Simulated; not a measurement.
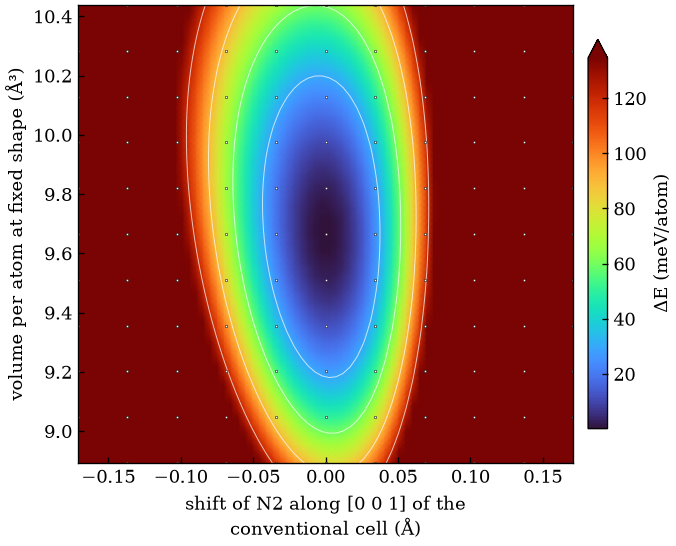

WN2 (P-6m2, No. 187; 3 atoms in the cell). The energy is mapped over a free internal coordinate and the cell. The first coordinate is: shift of N2 along [0 0 1] of the conventional cell, Cartesian (0 0 1), its symmetry partners moved as symmetry demands (measured in the relaxed cell); the second: volume per atom at fixed shape. Nothing is relaxed (all other coordinates fixed). The grid has 11 × 11 points. Points are written as (first, second). Energies: meV/atom, counted from the lowest grid point. The band gap closes in part of the range. The calculation used DFT PBE, scalar-relativistic, plane waves, PAW. Settings: cutoff 520 eV, k-mesh 12×12×8 in the order of the run's cell vectors, gaussian smearing 0.05 eV, no spin polarisation.

Drawn: a smooth colour map with a few white contour lines, dots at the grid points, one colour for all values above the top of the scale. Between grid points the surface is interpolated.

Where is the minimum, and how stiff is the well along each coordinate?

Answer. The interpolated minimum is at the first coordinate ≈ 0.000 Å, volume per atom at fixed shape ≈ 9.665 Å³. The curvatures there are about 112 eV/Å² and 0.7 eV/(Å³)², with a cross term of about 0.8 eV/(Å·Å³) (per cell of 3 atoms). Round the minimum the two coordinates are weakly coupled (coupling 0.09 in units of the two stiffnesses).

Run time: the run behind this (3 atoms in its input) took 5 min (wall time) on one thread of Intel Xeon 6975P-C (Granite Rapids). Command: `dft run input.yaml --threads 1 --pin off --max-ram 2048MiB --backend cpu --events-out ev --progress --plain --runs-dir out`. The host was shared with other jobs. The program was a development build.
